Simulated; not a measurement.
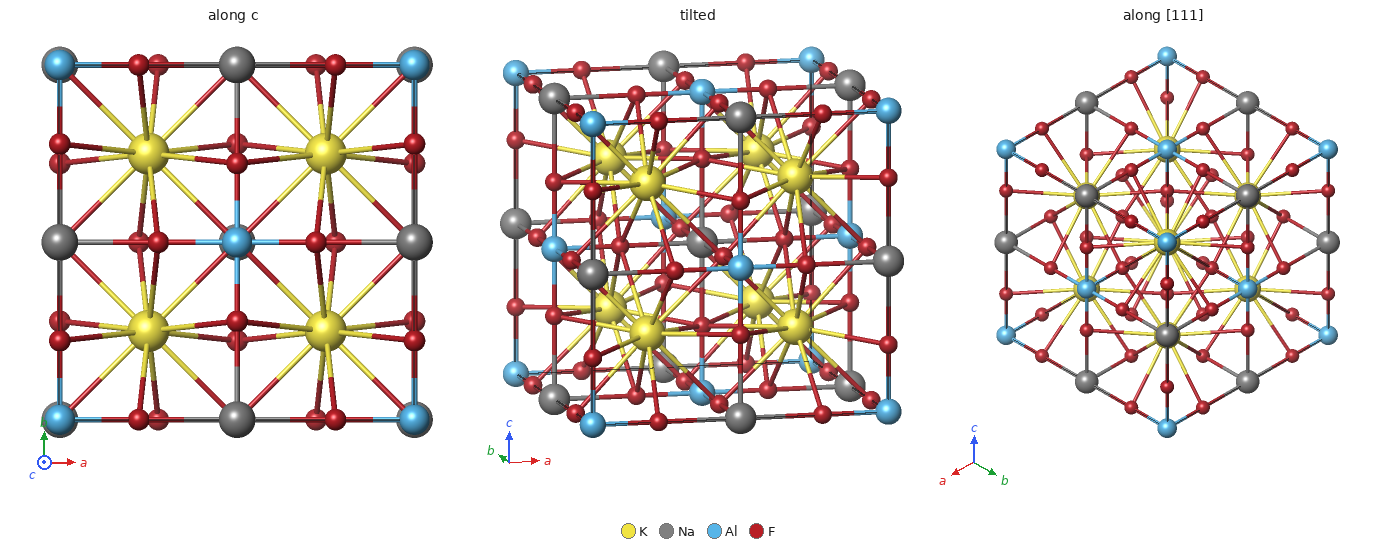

Ball-and-stick drawing of the structure, looking along the c axis, slightly off an axis and along [111]. The wireframe shows the conventional unit cell.

Connected in the drawing: Al–F up to 2.30 Å, F–K up to 3.38 Å, F–Na up to 2.87 Å (cut-off distances).

The composition is K₂NaAlF₆.

### Name the structure type.

Double perovskite (elpasolite, K₂NaAlF₆ type).

### Describe the environment of the Na atoms.

Each Na has six F in an octahedral arrangement.

### What is the coordination of F?

Each F has four K, one Na and one Al in a distorted octahedral arrangement.

### Describe the bonded network.

With all bonds counted the structure is a three-dimensional framework. Leaving out the bonds to K and Na, what remains is separate AlF6 groups.

Provenance: a structure as deposited in the Crystallography Open Database, scaled to 103.9 % of the listed volume; not relaxed. It was the input of a calculation with the program.

Run time: the run behind this (10 atoms in its input) took 44 s of wall time on one thread (processor not recorded). The program was a development build.
